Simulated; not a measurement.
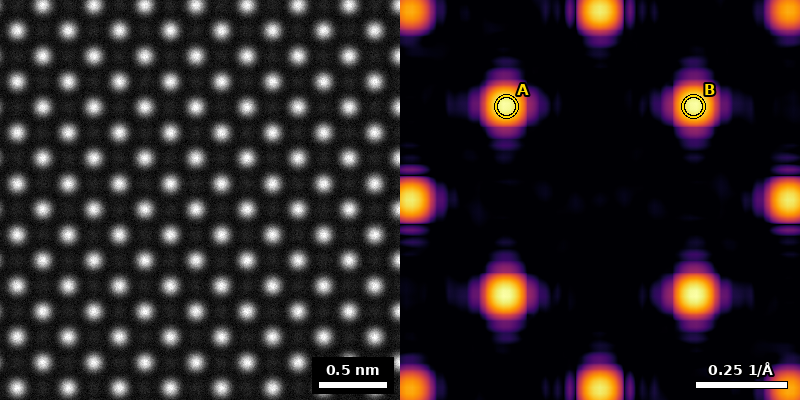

Dark-field STEM-like image of GdSF (P4/nmm, No. 129) along [001]. The image is simulated as a sum over atoms of Z^1.7, blurred by a 0.86 Å probe (no channelling). The display is stretched by a gamma of 0.65; percentages refer to the linear signal. Shot noise was added. Structure used: a calculation's starting geometry.

The right panel is the modulus of the image's Fourier transform on a logarithmic scale.

a = 3.830 Å, b = 3.830 Å, c = 6.853 Å, α = 90.00°, β = 90.00°, γ = 90.00°

> Index the marked spots and give their plane spacings (the zone axis points at the viewer; indices equivalent by symmetry, or all signs reversed, are as good).

A: (1 -1 0), d = 2.71 Å; B: (-1 -1 0), d = 2.71 Å. A and B enclose 90°, and every spot obeys the zone law hu + kv + lw = 0 for [001].

Run time: the run behind this (6 atoms in its input) took 7.5 s (wall time) on 4 threads of AMD EPYC 9R45 (Zen 5), with a peak memory of 0.76 GiB. The host was shared, and the program was a development build.
